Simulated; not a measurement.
## YMg15O32 (charge +1): single-point calculation (part 1 of 2)

The run: single-point calculation of YMg15O32 (defect cell, 48 atoms in the cell, total charge +1). Method and program: DFT PBE, scalar-relativistic, plane waves, PAW, spin-polarised.

The structure derives from a Materials Project entry.

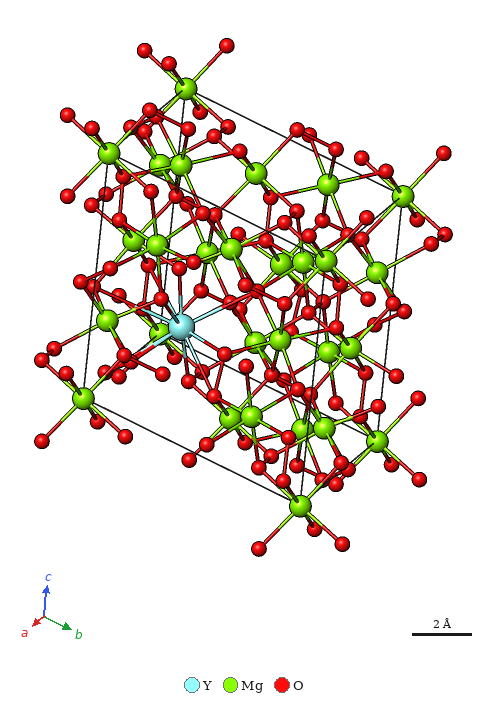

**Figure 1.** The structure as given in the input (ball-and-stick view of the cell of the calculation, seen slightly off an axis; bonded neighbours outside the cell are drawn too). An atom can appear more than once, as a periodic image.

## The input
```yaml
crystal:
  lattice:
    - [-4.828612, 4.828612, 4.828612]
    - [4.828612, -4.828612, 4.828612]
    - [4.828612, 4.828612, -4.828612]
  atoms:
    - { symbol: "Y", position: [0.5400858836, 0.2581009883, 0.2789907864], spin: 0.2 }
    - { symbol: Mg, position: [-0.0036815078, 0.7461959248, 0.2485926711] }
    - { symbol: Mg, position: [-0.0151627632, 0.2510607326, 0.7273028207] }
    - { symbol: Mg, position: [0.5033379134, 0.750376794, 0.7499379138] }
    - { symbol: Mg, position: [0.7543451884, 0.2482849306, -0.0080746028] }
    - { symbol: Mg, position: [0.2457749274, 0.7446163439, -0.0032244012] }
    - { symbol: Mg, position: [0.2496753404, 0.2481399966, 0.502236192] }
    - { symbol: Mg, position: [0.7541292704, 0.761805932, 0.504025474] }
    - { symbol: Mg, position: [0.7583951255, -0.0025297263, 0.2490573544] }
    - { symbol: Mg, position: [0.2461170868, 0.4996428929, 0.2441974648] }
    - { symbol: Mg, position: [0.2456422732, -5.71817e-05, 0.7492808123] }
    - { symbol: Mg, position: [0.7491716534, 0.5050965481, 0.7613724234] }
    - { symbol: Mg, position: [0.0007758377, 0.0028155122, -0.0028122337] }
    - { symbol: Mg, position: [0.4932248635, 0.5000915727, 0.0001441683] }
    - { symbol: Mg, position: [0.4925184459, -0.0058474407, 0.5044312283] }
    - { symbol: Mg, position: [0.0159079789, 0.5045165688, 0.5050601481] }
    - { symbol: O, position: [0.0072940724, 0.163465803, 0.2456147253] }
    - { symbol: O, position: [0.500103746, 0.6624594054, 0.2509965616] }
    - { symbol: O, position: [0.4950088853, 0.1607434059, 0.7592874329] }
    - { symbol: O, position: [-0.0035234699, 0.6595538239, 0.7470843305] }
    - { symbol: O, position: [0.1534071306, 0.2511297881, -0.0086433456] }
    - { symbol: O, position: [0.6588709002, 0.7469617643, -0.0014999388] }
    - { symbol: O, position: [0.6299329672, 0.2493283648, 0.5380668951], spin: 0.42 }
    - { symbol: O, position: [0.1636582884, 0.7510348983, 0.4998985541] }
    - { symbol: O, position: [0.2423563556, -0.0091761756, 0.1578232379], spin: 0.2 }
    - { symbol: O, position: [0.7455347494, 0.4955859735, 0.1550830506] }
    - { symbol: O, position: [0.7480805561, 0.0008371947, 0.657270195] }
    - { symbol: O, position: [0.2602121241, 0.5026374226, 0.6648507116] }
    - { symbol: O, position: [0.5959716881, 0.0699197904, 0.0697323663], spin: 0.2 }
    - { symbol: O, position: [0.0898293421, 0.5915547936, 0.0909783982] }
    - { symbol: O, position: [0.0886124566, 0.0879689558, 0.5885634762] }
    - { symbol: O, position: [0.5912192077, 0.5889602665, 0.5844125637] }
    - { symbol: O, position: [0.4018850792, 0.4175425012, 0.4135127433], spin: 0.2 }
    - { symbol: O, position: [0.9119560933, 0.9105483475, 0.4094420578] }
    - { symbol: O, position: [0.9134687147, 0.4148953114, 0.9106303244] }
    - { symbol: O, position: [0.4036049762, 0.9030493471, 0.902507224] }
    - { symbol: O, position: [0.2390862209, -0.0073759594, 0.3352310146] }
    - { symbol: O, position: [0.7824087955, 0.5346052925, 0.3541887419], spin: 0.2 }
    - { symbol: O, position: [0.7499203449, -0.0018182868, 0.834754115] }
    - { symbol: O, position: [0.2463993945, 0.4991215021, 0.8365430271] }
    - { symbol: O, position: [0.3339977344, 0.250590258, 0.0002876648], spin: 0.2 }
    - { symbol: O, position: [0.840359731, 0.7540435609, 0.0022668419] }
    - { symbol: O, position: [0.8484601216, 0.25123403, 0.4724133399], spin: 0.42 }
    - { symbol: O, position: [0.3401342361, 0.7471166198, 0.4998937166] }
    - { symbol: O, position: [-0.0004411615, 0.3385025815, 0.2439712275] }
    - { symbol: O, position: [0.499969911, 0.8411858004, 0.249834705] }
    - { symbol: O, position: [0.4930467458, 0.3382349076, 0.7597896682] }
    - { symbol: O, position: [-0.0002107107, 0.8404374331, 0.7512059977] }
magnetization:
  spin_polarized: true
total_charge: 1
basis:
  ecutwfc: 420
  fft_grid_basis: typed
kpoints:
  mp_grid: { grid: [2, 2, 2] }
hamiltonian:
  xc: pbe
  pseudopotentials: { kind: paw }
scf:
  occupations: { method: gaussian, width: 0.05 }
output:
  forces: true
  stress: false
  eigenvalues: true
  bader: true
  write_density: true
  volumetric_format: npy
  populations: true
```

Machine: 4 threads of Intel Xeon (Granite Rapids), 64 GiB of memory available, shared host.

Launched with:
```bash
dft run input.yaml --threads 4 --pin off --max-ram 10240MiB --backend cpu --events-out ev --progress --plain --runs-dir out
```

## What the program printed
```
Engine: dft, x86_64-unknown-linux-gnu
Pseudopotentials: kind: paw
Pseudopotential: Y, paw, valence charge 11, recommended cutoff 420 eV (normal), Y.paw
Pseudopotential: Mg, paw, valence charge 10, recommended cutoff 420 eV (normal), Mg.paw
Pseudopotential: O, paw, valence charge 6, recommended cutoff 420 eV (normal), O.paw
Functional definition: PBE
  parameter kappa = 0.804
  parameter beta = 0.06672455060314922
  exchange = pbe_x(kappa = kappa, mu = beta*pi^2/3)
  correlation = pbe_c(beta = beta)
Crystal: 48 atoms, lattice volume = 450.326 Å³
Basis set: ecut = 420 eV, 8781 PW (Γ), exchange–correlation on 120×120×120 points (8 copies of the dense FFT grid, shifted against one another)
Bands: 226, of which v1, the nominal top of the filled ones, is band 176 counted from 1 (175 counted from 0)
Symmetry: 1 space group operations
Space group: P1 (ITA 1), of the structure as read, at distance tolerance 7.7e-5 Å
Magnetic group: BNS 1.1 (UNI 1), of the structure as read, at distance tolerance 7.7e-5 Å
k-points: 8
Non-local potential: Y, projectors of the file, l = 0: 3, l = 1: 2, l = 2: 2, l = 3: 1
Non-local potential: Mg, projectors of the file, l = 0: 3, l = 1: 2, l = 2: 1
Non-local potential: O, projectors of the file, l = 0: 2, l = 1: 2, l = 2: 1
PAW form: soft (Blöchl's): semilocal exchange-correlation on the pseudo side does not see the compensation charge
PAW one-centre angular grid: Y, 590 points (default); XC on 64 Gauss nodes
PAW one-centre angular grid: Mg, 110 points (default); XC on 64 Gauss nodes
PAW one-centre angular grid: O, 110 points (default); XC on 64 Gauss nodes
Initial density: superposition of atomic densities (chi_scale 0.1, normalization cell, long waves kept (reshape's long-wave potential 0.08 eV rms))
Starting moments: Σ|m| = 2.04 μB on 8 of 48 sites
Initial wavefunctions: pseudopotential atomic-orbital guess
Functional: x = pbe(κ = 0.804, μ = 0.2195149727645171), c = pbe(β = 0.06672455060314922)
SCF iter   1: F=—  HF=-50883.550752 eV  |F-HF|=—  |Δ(HF+E_count)|=         —  Δρ=7.36e-2 (↑7.36e-2 ↓7.21e-2)  dr2=5.27e1  dr2_m=3.45e-1  M=0.078 μB ∫|m|=0.557 μB  β_m=0.30  ethr=3.10e-3  ⟨swp⟩=6.0  Hψ=12239  notcnv=0  defer=279
Mixer restart at iter 1: flushing history
preconditioner: auto → Resta (q_TF=auto, 2.619 Å⁻¹)  ε∞=3.9  [insulator: Δε(μ)=0.061 eV  Ē_g=15.631 eV  σ=0.050 eV  W_gap=0.61  n_scr=140 (ndim 8)  ℏωp=26.5 eV  f_vac=0.000  D(μ)=6.22/eV (n_scr^D=18)  ε∞_Penn≈3.9]
spin=Collinear: Resta preconditioning applied to the charge; magnetization (m = ρ↑ − ρ↓) channel mixes plain (no charge-response kernel on spin).
SCF iter   2: F=—  HF=-50874.575054 eV  |F-HF|=—  |Δ(HF+E_count)|=    8.98e0  Δρ=5.08e-2 (↑5.04e-2 ↓5.08e-2)  dr2=2.46e1  dr2_m=1.80e-1  M=0.048 μB ∫|m|=0.562 μB  β_m=0.60  ethr=3.10e-3  ⟨swp⟩=3.0  Hψ=6824  notcnv=0  defer=712
SCF iter   3: F=—  HF=-50873.328235 eV  |F-HF|=—  |Δ(HF+E_count)|=    1.25e0  Δρ=1.05e-2 (↑1.05e-2 ↓8.64e-3)  dr2=1.45e0  dr2_m=5.80e-2  M=0.312 μB ∫|m|=0.791 μB  β_m=0.71  ethr=3.10e-3  ⟨swp⟩=3.0  Hψ=6329  notcnv=0  defer=712
SCF iter   4: F=—  HF=-50873.580394 eV  |F-HF|=—  |Δ(HF+E_count)|=   2.52e-1  Δρ=6.95e-3 (↑6.95e-3 ↓4.82e-3)  dr2=4.79e-1  dr2_m=1.58e-2  M=0.093 μB ∫|m|=0.731 μB  β_m=0.66  ethr=4.11e-4  ⟨swp⟩=3.6  Hψ=5882  notcnv=0  defer=707
SCF iter   5: F=—  HF=-50873.582369 eV  |F-HF|=—  |Δ(HF+E_count)|=   1.97e-3  Δρ=2.63e-3 (↑2.63e-3 ↓2.02e-3)  dr2=8.74e-2  dr2_m=1.78e-3  M=0.177 μB ∫|m|=0.788 μB  β_m=0.70  ethr=1.36e-4  ⟨swp⟩=2.9  Hψ=5803  notcnv=0  defer=703
SCF iter   6: F=—  HF=-50873.588159 eV  |F-HF|=—  |Δ(HF+E_count)|=   5.79e-3  Δρ=1.29e-3 (↑1.29e-3 ↓1.10e-3)  dr2=2.00e-2  dr2_m=3.38e-4  M=0.142 μB ∫|m|=0.768 μB  β_m=0.66  ethr=2.48e-5  ⟨swp⟩=3.0  Hψ=5500  notcnv=0  defer=703
SCF iter   7: F=—  HF=-50873.589218 eV  |F-HF|=—  |Δ(HF+E_count)|=   1.06e-3  Δρ=8.96e-4 (↑8.96e-4 ↓4.53e-4)  dr2=5.87e-3  dr2_m=8.68e-4  M=0.115 μB ∫|m|=0.753 μB  β_m=0.69  ethr=5.68e-6  ⟨swp⟩=2.0  Hψ=4978  notcnv=0  defer=704
SCF iter   8: F=—  HF=-50873.590345 eV  |F-HF|=—  |Δ(HF+E_count)|=   1.13e-3  Δρ=3.86e-4 (↑3.86e-4 ↓2.60e-4)  dr2=1.75e-3  dr2_m=3.68e-5  M=0.133 μB ∫|m|=0.761 μB  β_m=0.60  ethr=1.67e-6  ⟨swp⟩=2.0  Hψ=5211  notcnv=0  defer=704
SCF iter   9: F=—  HF=-50873.590275 eV  |F-HF|=—  |Δ(HF+E_count)|=   7.02e-5  Δρ=1.40e-4 (↑1.40e-4 ↓7.89e-5)  dr2=1.38e-4  dr2_m=9.89e-6  M=0.129 μB ∫|m|=0.762 μB  β_m=0.65  ethr=4.97e-7  ⟨swp⟩=2.0  Hψ=5215  notcnv=0  defer=704
SCF iter  10: F=—  HF=-50873.590344 eV  |F-HF|=—  |Δ(HF+E_count)|=   6.88e-5  Δρ=9.94e-5 (↑9.94e-5 ↓4.14e-5)  dr2=6.14e-5  dr2_m=7.97e-6  M=0.130 μB ∫|m|=0.764 μB  β_m=0.73  ethr=3.93e-8  ⟨swp⟩=2.0  Hψ=5459  notcnv=0  defer=704
SCF iter  11: F=—  HF=-50873.590356 eV  |F-HF|=—  |Δ(HF+E_count)|=   1.22e-5  Δρ=3.82e-5 (↑3.82e-5 ↓3.06e-5)  dr2=1.62e-5  dr2_m=4.96e-7  M=0.129 μB ∫|m|=0.764 μB  β_m=0.69  ethr=1.75e-8  ⟨swp⟩=2.0  Hψ=5173  notcnv=0  defer=704
SCF iter  12: F=—  HF=-50873.590356 eV  |F-HF|=—  |Δ(HF+E_count)|=   2.64e-8  Δρ=1.78e-5 (↑1.78e-5 ↓7.84e-6)  dr2=1.92e-6  dr2_m=2.82e-7  M=0.128 μB ∫|m|=0.763 μB  β_m=0.71  ethr=4.60e-9  ⟨swp⟩=2.0  Hψ=4892  notcnv=0  defer=704
SCF iter  13: F=—  HF=-50873.590356 eV  |F-HF|=—  |Δ(HF+E_count)|=   6.69e-7  Δρ=6.66e-6 (↑6.66e-6 ↓5.70e-6)  dr2=5.49e-7  dr2_m=6.72e-9  M=0.129 μB ∫|m|=0.764 μB  β_m=0.64  ethr=5.45e-10  ⟨swp⟩=2.0  Hψ=5250  notcnv=0  defer=704
SCF iter  14: F=—  HF=-50873.590356 eV  |F-HF|=—  |Δ(HF+E_count)|=   1.06e-9  Δρ=2.68e-6 (↑2.68e-6 ↓2.25e-6)  dr2=7.66e-8  dr2_m=1.09e-9  M=0.129 μB ∫|m|=0.764 μB  β_m=0.63  ethr=1.56e-10  ⟨swp⟩=2.0  Hψ=5284  notcnv=0  defer=704
SCF iter  15: F=-50873.590356 eV  HF=-50873.590356 eV  |F-HF|=8.06e-9  |Δ(HF+E_count)|=   2.62e-8  Δρ=1.25e-6 (↑1.25e-6 ↓9.23e-7)  dr2=1.72e-8  dr2_m=4.30e-10  M=0.129 μB ∫|m|=0.764 μB  ethr=2.17e-11  ⟨swp⟩=11.4  Hψ=17497  notcnv=0
SCF 1 converged in 15 iterations: F = -50873.590356 eV  dr2 = 1.72e-8
  greatest PAW one-centre occupation: 1.000 electrons in one spin orbital (limit 2), on the Mg atom at site 11 (counted from 0), in its partial waves of l = 0
```

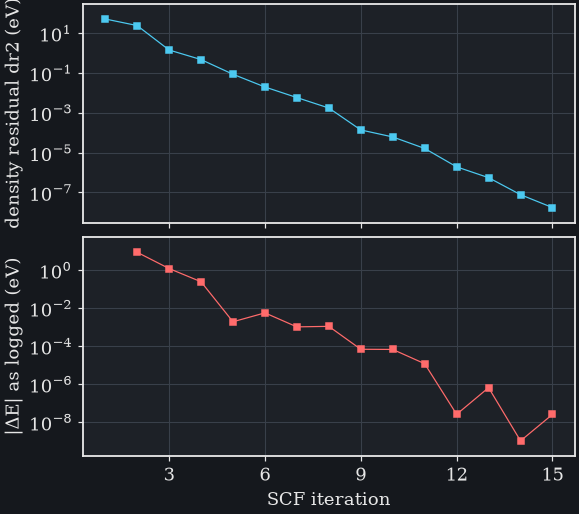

**Figure 2.** Convergence of the self-consistent field: density residual dr2 and size of the energy change against the SCF iteration. The residual falls at every step.

```
WARN: the net moment that the starting moments add up to was not kept: the SCF closed with a net magnetisation of 1.2e-1 μB in size, at most 0.1 of the 2.04 μB that the starting moments add up to as vectors. Its absolute magnetisation is 7.7e-1 μB, where they sum to 2.04 μB in size (8 sites): that figure counts also what cancels out within the cell. The system's net moment may be that small; this SCF shows only that its start led to no larger one. To try another start: change the starting moments (crystal.atoms[].spin, magnetization.per_species, magnetization.initial_magnetization, or on a non-collinear deck that types none of these the spinor_matrix: blocks that start its atoms; where the total moment is fixed, keep their sum and leave initial_magnetization as it is; typed ones take the place of any that the run laid by itself, positive ones on a crystal's lanthanoids without a Hubbard term where scf.initial_density.shell_occupations: [] is typed); see also scf.mixing.spin_hold.
SCF converged after 15 iterations
Magnetization: 0.1286 μB (176.0643 up, 175.9357 down)
Absolute magnetization: 0.7642 μB (∫|ρ↑−ρ↓|, with the PAW one-centre terms)
Spin contamination: 0.1728 ħ² per cell (⟨S²⟩ above its minimum at these occupations)
Per-site moments (μB) at R_I (Å): [(-0.0020987096879001403, 0.8575794221190377), (-0.00011508086683739503, 0.8381956819703492), (-0.0005070502674446556, 0.8481328058977604), (-5.9391426462487084e-5, 0.8431184389515001), (-6.336097263042174e-5, 0.842705404477046), (-7.405884953753257e-5, 0.8442562899159353), (-0.0001529990365866537, 0.8474236518318878), (-4.717469983546779e-5, 0.8295430388020448), (0.00011066816635182166, 0.8161142832441797), (-7.459421716187165e-5, 0.8404637215429388), (-0.00014689229359856728, 0.8356475028894217), (-9.993618125130647e-5, 0.7967822803847776), (-9.766053640005646e-5, 0.8392752700711059), (-0.00016572054274845992, 0.8307379298396792), (-0.00021590737852730276, 0.7938441152932644), (0.0002331322597319547, 0.8151211143187803), (-0.00787740770949123, 0.6150737777886911), (-0.005120723882797039, 0.6180891126244853), (-0.009985287784976093, 0.6140511434066507), (-0.004836917908719602, 0.6156045237628998), (-0.01565834684819849, 0.6141016470826364), (-0.006752459202631156, 0.6139679477816383), (0.1714027431251341, 0.7938441152932644), (-0.005583641940539082, 0.6134685986182891), (-0.009759580428556588, 0.6139008039343469), (-0.003382444755461717, 0.6122213475693228), (-0.003771273242539504, 0.6133724857823573), (-0.007998374029891713, 0.6135833891525931), (-0.0015562906736509116, 0.6109908118706203), (-0.004920782014790337, 0.6134837749777908), (-0.0052220271684209505, 0.6132021224759704), (-0.0034446050252115363, 0.6142355103535856), (-0.001982503973075054, 0.6142355103535856), (-0.005986025293126531, 0.6132021224759704), (-0.0069918102833810905, 0.6134837749777908), (-0.00236900904622347, 0.6109908118706203), (-0.010815856308244108, 0.6139008039343469), (-0.005530741646959517, 0.6122213475693228), (-0.0034102773398163103, 0.6133724857823573), (-0.009911503253094443, 0.6135833891525931), (-0.013755831031245397, 0.6141016470826364), (-0.006753532779196762, 0.6139679477816383), (0.20551721256697325, 0.8151211143187803), (-0.0053098901997564426, 0.6134685986182891), (-0.00319530200679871, 0.6150737777886911), (-0.005043654843240992, 0.6180891126244853), (-0.023782456248037816, 0.6140511434066507), (-0.00431134526894568, 0.6156045237628998)]
Free energy (F): -50873.590356 eV
Harris-Foulkes:  -50873.590356 eV  (|F-HF|=8.06e-9)
Internal energy: -50873.574175 eV  (E = F + TS)
E sigma→0 (E₀):  -50873.582266 eV
Entropy (-TS):   -0.016182 eV (-0.337 meV/atom)
Fermi energy:    7.476189 eV
--- Per-component energies (eV) ---
  E_band       = -4901.384753
  E_kinetic    = 7076.938648
  E_local      = -31018.712567  (includes V_loc(G=0)·N_el)
  E_nonlocal   = 3020.235711
  E_hartree    = 10695.679892
  E_xc         = -2979.906933
  E_vxc        = -3787.212929  (∫ρ·V_xc dr)
  E_paw        = -12251.331141  (= ΣΔE_a)
  E_vpaw       = -1584.074154  (= ΣTr[D̂ρ^β])
  E_aug_tail   = 0.078548  (compensation charges beyond the density's cutoff)
  E_ewald      = -25416.556332
  E_smearing   = -0.016182  (= −TS)
  E_closure    = 0.000000  (closes the sum)
  E_deformation_potential = 16.337265  (in the stress; not in F)
  Σ components = -50873.590356   (vs F -50873.590356, Δ=0.00e0)
--- Forces (eV/Å), atoms counted from 1 ---
  atom   1  Y     -0.19438737    -1.07897625     0.33479510
  atom   2  Mg    -0.05311246     0.00136307    -0.12315412
  atom   3  Mg     0.07834237     0.43298508    -0.14452235
  atom   4  Mg     0.03903422    -0.01387169     0.10283093
  atom   5  Mg    -0.00579278     0.07215568     0.00461545
  atom   6  Mg    -0.01278113     0.00141838     0.01341062
  atom   7  Mg     0.01372680    -0.10553768    -0.01513901
  atom   8  Mg     0.02387600    -0.00684373    -0.02334276
  atom   9  Mg    -0.49051617    -0.12764261    -0.25409533
  atom  10  Mg     0.05675641    -0.01205848     0.07880090
  atom  11  Mg    -0.06084540     0.02733114    -0.15126403
  atom  12  Mg     0.48466505     0.15750780     0.36032954
  atom  13  Mg    -0.11777373    -0.09919862    -0.06788843
  atom  14  Mg     0.25387377     0.10663663     0.05414970
  atom  15  Mg    -0.30253311     0.20780560    -0.49696746
  atom  16  Mg     0.22177642    -0.13785396     0.51294344
  atom  17  O      0.41978157    -0.06866534    -0.06225060
  atom  18  O      0.11168606    -0.10349884     0.11068506
  atom  19  O      0.20053115    -0.15082053     0.12521769
  atom  20  O      0.01085278    -0.08755987     0.00973270
  atom  21  O     -0.16960207     0.20949846     0.16693700
  atom  22  O     -0.11362762     0.07233297     0.06148344
  atom  23  O     -0.63233035     0.73769085     0.76275978
  atom  24  O     -0.07035586     0.07236009     0.09615042
  atom  25  O      0.19129637     0.16414438    -0.14709175
  atom  26  O      0.04158617     0.07169587    -0.08732678
  atom  27  O      0.11274810    -0.00935082     0.00932060
  atom  28  O      0.07830332     0.02099147    -0.37170592
  atom  29  O      0.05020806    -0.02737575    -0.05732205
  atom  30  O     -0.11449063    -0.13415559    -0.08790777
  atom  31  O      0.00467306    -0.20981268    -0.02716691
  atom  32  O     -0.11539762     0.02137924    -0.12142393
  atom  33  O     -0.05334066     0.20277795    -0.00441942
  atom  34  O      0.09608729     0.05349413     0.13296643
  atom  35  O      0.01524558     0.03003432     0.09106779
  atom  36  O      0.09146976     0.08296071     0.07260934
  atom  37  O     -0.07752500     0.00716087     0.47347138
  atom  38  O     -0.15167111    -0.01242969    -0.07689750
  atom  39  O     -0.04176427    -0.09388423     0.11414526
  atom  40  O     -0.18452654    -0.12505605     0.11445142
  atom  41  O      0.13620442    -0.14308764    -0.12569529
  atom  42  O      0.08673729    -0.06523168    -0.08920414
  atom  43  O      0.96130800    -0.27092113    -1.01598618
  atom  44  O      0.08628440    -0.08110509    -0.07068184
  atom  45  O     -0.04111882     0.09069072    -0.08913447
  atom  46  O     -0.00758008     0.08685277    -0.00611340
  atom  47  O     -0.74705916     0.14132986     0.01604423
  atom  48  O     -0.10889176     0.09231852    -0.10227256
  max |Σ_I F_I| component: 5.58e-5 eV/Å
--- Band table (eV; the first three rows and the last of 16) ---
```

Cost: the run behind this (48 atoms in its input) needed 1.8 min on 4 threads of Intel Xeon 6975P-C (Granite Rapids). The machine was shared, so the time is rough. The program was a development build.
